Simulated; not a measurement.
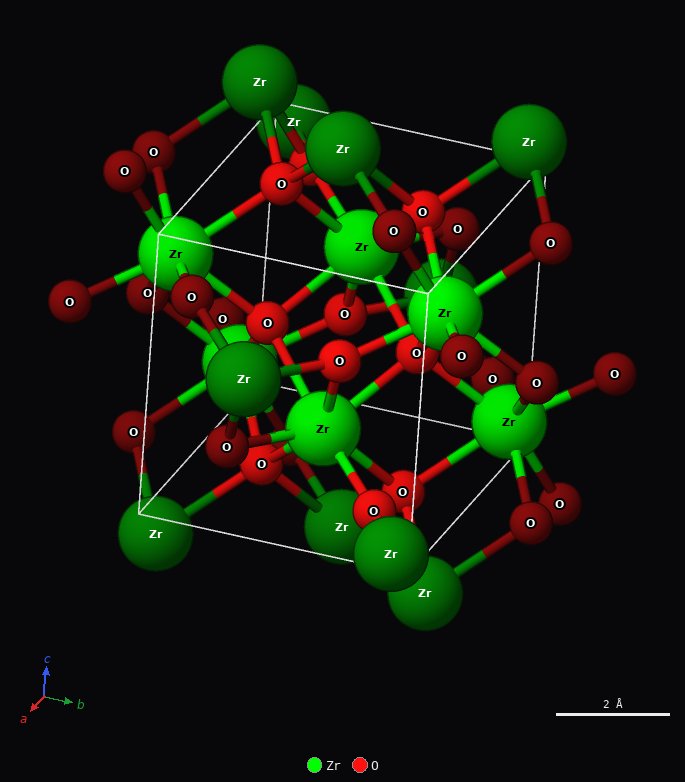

The structure as given in the input (ball-and-stick view of the cell of the calculation, seen at an oblique angle; neighbours outside the cell are drawn fainter).

Run report: ZrO₂, single-point calculation

System: ZrO₂ (12 atoms in the cell).
Method: DFT, PBE with spin-orbit coupling, plane waves, PAW.

The structure derives from an entry of the Crystallography Open Database. The run did not end well. The geometry comes from this level: r2SCAN.

Input:
```yaml
crystal:
  lattice:
    - [5.1536226227, 0.0, -0.0108489553]
    - [0.0, 5.2261595702, 0.0]
    - [-0.8596612619, 0.0, 5.2607762324]
  atoms:
    - { symbol: Zr, position: [0.2761525594, 0.0421206322, 0.2097501884] }
    - { symbol: Zr, position: [0.7238474406, 0.5421206322, 0.2902498116] }
    - { symbol: Zr, position: [0.7238474406, 0.9578793678, 0.7902498116] }
    - { symbol: Zr, position: [0.2761525594, 0.4578793678, 0.7097501884] }
    - { symbol: O, position: [0.4496254385, 0.7572956953, 0.4778719871] }
    - { symbol: O, position: [0.5503745615, 0.2572956953, 0.0221280129] }
    - { symbol: O, position: [0.5503745615, 0.2427043047, 0.5221280129] }
    - { symbol: O, position: [0.4496254385, 0.7427043047, 0.9778719871] }
    - { symbol: O, position: [0.0689805626, 0.3330993571, 0.3444545531] }
    - { symbol: O, position: [0.9310194374, 0.8330993571, 0.1555454469] }
    - { symbol: O, position: [0.9310194374, 0.6669006429, 0.6555454469] }
    - { symbol: O, position: [0.0689805626, 0.1669006429, 0.8444545531] }
kpoints:
  mp_grid: { grid: [6, 6, 6] }
  band_path:
    path:
      - [0.0, 0.0, 0.0]
      - [0.0, 0.5, 0.0]
      - [0.0, 0.5, 0.5]
      - [0.0, 0.0, 0.5]
      - [-0.5, 0.0, 0.5]
      - [-0.5, 0.5, 0.5]
      - [-0.5, 0.5, 0.0]
      - [-0.5, 0.0, 0.0]
      - [-0.5, 0.0, 0.1666666667]
    npoints: 1
hamiltonian:
  xc: pbe
scf:
  occupations: { method: fixed }
  n_extra_bands: 14
magnetization:
  noncollinear: true
  spin_orbit: true
output:
  forces: true
  stress: true
  eigenvalues: true
```

Machine: 4 threads of Arm Neoverse N1, 24 GiB of memory available, shared host.

Launch command:
```bash
dft run input.yaml --threads 4 --pin off --max-ram 7372MiB --backend cpu --events-out ev --progress --plain --runs-dir out
```

The program's output:
```
scf.n_extra_bands = 14 over 96 filled bands (N_el = 96.0): the run solves 110 bands
Engine: dft, aarch64-unknown-linux-gnu
Pseudopotentials: kind: paw_fr
Pseudopotential: Zr, paw_fr, valence charge 12, recommended cutoff 420 eV (normal), Zr.paw#standard-fr
Pseudopotential: O, paw_fr, valence charge 6, recommended cutoff 420 eV (normal), O.paw#standard-fr
Functional definition: PBE
  parameter kappa = 0.804
  parameter beta = 0.06672455060314922
  exchange = pbe_x(kappa = kappa, mu = beta*pi^2/3)
  correlation = pbe_c(beta = beta)
non-collinear run that drives no moment, with spin-orbit: no starting moment large enough to seed its density (crystal.atoms[].spin), no starting occupations that ask for one, no magnetisation constraint and no magnetic field, so the semilocal B_xc is pinned to zero
Crystal: 12 atoms, lattice volume = 141.643 Å³
Basis set: ecut = 420 eV, 2767 PW (Γ), exchange–correlation on 72×72×72 points (8 copies of the dense FFT grid, shifted against one another)
Bands: 110, of which v1, the nominal top of the filled ones, is band 96 counted from 1 (95 counted from 0)
Symmetry: 4 space group operations + 4 with time reversal
Magnetic group: BNS 14.76 (UNI 83), of the structure as read, at distance tolerance 5.2e-5 Å
k-points: 80 of 216
Projection manifold: j_resolved (fully-relativistic pseudo-atomic orbitals)
Non-local potential: Zr, projectors of the file, l = 0: 3, l = 1: 4, l = 2: 4, l = 3: 4
Non-local potential: O, projectors of the file, l = 0: 2, l = 1: 4, l = 2: 2
PAW form: soft (Blöchl's): semilocal exchange-correlation on the pseudo side does not see the compensation charge
PAW one-centre angular grid: Zr, 590 points (default); XC on 64 Gauss nodes
PAW one-centre angular grid: O, 110 points (default); XC on 64 Gauss nodes
Initial density: superposition of atomic densities (chi_scale 0.1, normalization cell, long waves kept (reshape's long-wave potential 0.02 eV rms))
Initial wavefunctions: pseudopotential atomic-orbital guess
Functional: x = pbe(κ = 0.804, μ = 0.2195149727645171), c = pbe(β = 0.06672455060314922)
SCF iter   1: F=—  HF=-21300.115659 eV  |F-HF|=—  |Δ(HF+E_count)|=         —  Δρ=5.60e-2  dr2=4.42e0  dr2_m=0.00e0 (ungated)  ethr=3.10e-3  |M|=0.00e0 ∫|m|=0.00e0 μB  |m|>n=0.0e0 m-floor=0.0e0 τ_xc=0.0e0  β_m=0.30  ⟨swp⟩=3.2  Hψ=19228  notcnv=0  defer=682
preconditioner: auto → Resta (q_TF=auto, 2.557 Å⁻¹)  ε∞=4.2  [insulator: Δε(μ)=3.699 eV  Ē_g=16.263 eV  n_scr=34 (ndim 8)  ℏωp=29.3 eV  f_vac=0.000  ε∞_Penn≈4.2]
spin=Noncollinear: Resta preconditioning applied to the charge; magnetization (m_x, m_y, m_z) channels mix plain (no charge-response kernel on spin).
SCF iter   2: F=—  HF=-21299.683542 eV  |F-HF|=—  |Δ(HF+E_count)|=   4.32e-1  Δρ=3.95e-2  dr2=2.03e0  dr2_m=0.00e0 (ungated)  ethr=3.10e-3  |M|=0.00e0 ∫|m|=0.00e0 μB  |m|>n=0.0e0 m-floor=0.0e0 τ_xc=0.0e0  β_m=0.55  ⟨swp⟩=3.0  Hψ=7584  notcnv=0  defer=768
SCF iter   3: F=—  HF=-21299.528005 eV  |F-HF|=—  |Δ(HF+E_count)|=   1.56e-1  Δρ=1.37e-2  dr2=3.42e-1  dr2_m=0.00e0 (ungated)  ethr=2.11e-3  |M|=0.00e0 ∫|m|=0.00e0 μB  |m|>n=0.0e0 m-floor=0.0e0 τ_xc=0.0e0  β_m=0.58  ⟨swp⟩=3.0  Hψ=8162  notcnv=0  defer=644
SCF iter   4: F=—  HF=-21299.522170 eV  |F-HF|=—  |Δ(HF+E_count)|=   5.84e-3  Δρ=3.81e-3  dr2=1.83e-2  dr2_m=0.00e0 (ungated)  ethr=3.56e-4  |M|=0.00e0 ∫|m|=0.00e0 μB  |m|>n=0.0e0 m-floor=0.0e0 τ_xc=0.0e0  β_m=0.79  ⟨swp⟩=2.0  Hψ=6618  notcnv=0  defer=800
SCF iter   5: F=—  HF=-21299.536557 eV  |F-HF|=—  |Δ(HF+E_count)|=   1.44e-2  Δρ=2.13e-3  dr2=5.42e-3  dr2_m=0.00e0 (ungated)  ethr=1.90e-5  |M|=0.00e0 ∫|m|=0.00e0 μB  |m|>n=0.0e0 m-floor=0.0e0 τ_xc=0.0e0  β_m=0.69  ⟨swp⟩=3.0  Hψ=6979  notcnv=0  defer=800
SCF iter   6: F=—  HF=-21299.536513 eV  |F-HF|=—  |Δ(HF+E_count)|=   4.35e-5  Δρ=6.30e-4  dr2=5.26e-4  dr2_m=0.00e0 (ungated)  ethr=5.65e-6  |M|=0.00e0 ∫|m|=0.00e0 μB  |m|>n=0.0e0 m-floor=0.0e0 τ_xc=0.0e0  β_m=0.82  ⟨swp⟩=2.0  Hψ=7077  notcnv=0  defer=800
SCF iter   7: F=—  HF=-21299.537115 eV  |F-HF|=—  |Δ(HF+E_count)|=   6.01e-4  Δρ=1.24e-4  dr2=1.96e-5  dr2_m=0.00e0 (ungated)  ethr=5.48e-7  |M|=0.00e0 ∫|m|=0.00e0 μB  |m|>n=0.0e0 m-floor=0.0e0 τ_xc=0.0e0  β_m=0.91  ⟨swp⟩=2.0  Hψ=6360  notcnv=0  defer=796
SCF iter   8: F=—  HF=-21299.537299 eV  |F-HF|=—  |Δ(HF+E_count)|=   1.85e-4  Δρ=2.18e-5  dr2=7.58e-7  dr2_m=0.00e0 (ungated)  ethr=2.04e-8  |M|=0.00e0 ∫|m|=0.00e0 μB  |m|>n=0.0e0 m-floor=0.0e0 τ_xc=0.0e0  β_m=0.96  ⟨swp⟩=2.0  Hψ=7753  notcnv=0  defer=634
```

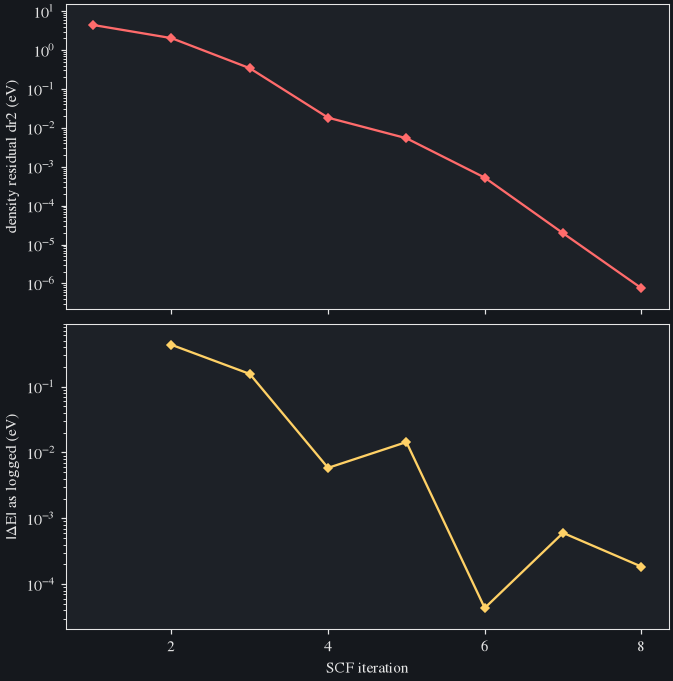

Convergence of the self-consistent field: density residual dr2 and size of the energy change against the SCF iteration. The run ended after 8 iterations.

Outcome:

- outcome: stopped at the time limit
- space group (tolerance 0.01 Å): P2₁/c (14)
- wall time: 2.7 min (CPU time 11 min)
- peak memory: 2.4 GiB

What went wrong:

The run was cut off by its time limit, so the output is incomplete.
